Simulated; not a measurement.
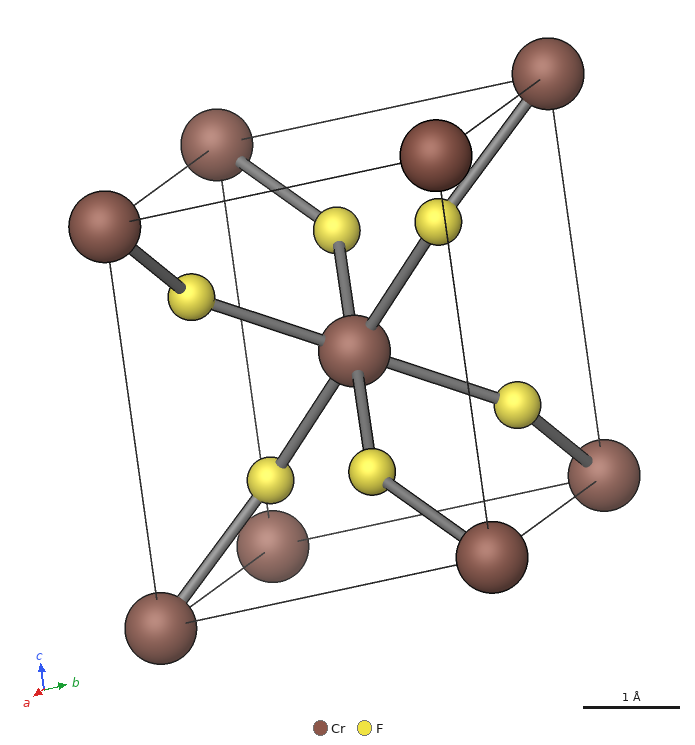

The image is a ball-and-stick drawing of a crystal, viewed slightly off an axis. One cell (the run's own, in a reduced setting) is framed, with atoms on its boundary repeated.

```xyz
8
Lattice="-2.5309 -4.3836 0.0000 2.5309 -4.3836 0.0000 0.0000 -2.9224 4.4713" Properties=species:S:1:pos:R:3 pbc="T T T"
Cr    0.0000    0.0000    0.0000
Cr    0.0000   -5.8447    2.2357
F     0.5836   -4.3836    3.3535
F    -1.5572   -6.0699    3.3535
F     0.9736   -7.0808    3.3535
F    -0.5836   -7.3059    1.1178
F     1.5572   -5.6196    1.1178
F    -0.9736   -4.6087    1.1178
```

The numbers come from DFT, PAW plane waves, r2SCAN, using a basis cut at 500 eV, k-points about 0.30 Å⁻¹ apart, Fermi-Dirac smearing of 0.1 eV, collinear spins.

**Give the magnetic order and the moments.**

In the lowest state found: antiferromagnetic (within this cell). Site moments: 1 Cr +2.4 μB and 1 Cr −2.4 μB. The net spin moment of the whole cell is 0.0 μB.

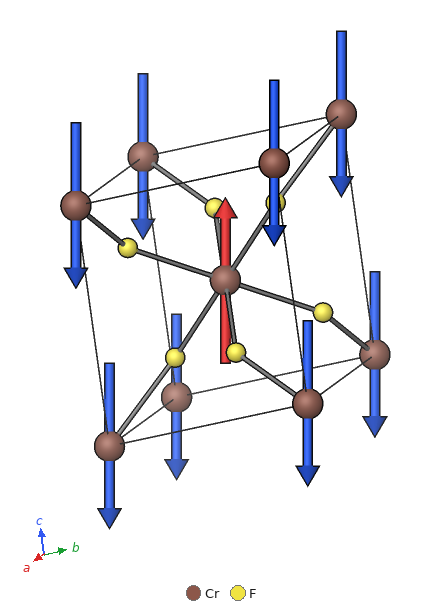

Arrows are the site magnetic moments above 0.25 μB (those induced on non-metal atoms are left out); longer means larger, and red and blue are up and down (without spin-orbit coupling the axis itself is arbitrary).

The geometry is that of a measured structure from the Crystallography Open Database, scaled to 104.6 % of the listed volume, without relaxation. It went into a calculation with the program.

At this level of theory the cell isn't at rest (stretched, at -5 GPa), so its distances can differ from those at equilibrium, the more so the softer the solid, and its magnetic state may change on relaxation.

Run time: the run behind this (8 atoms in its input) took 5.1 min of wall time on one thread (processor not recorded). The program was a development build.
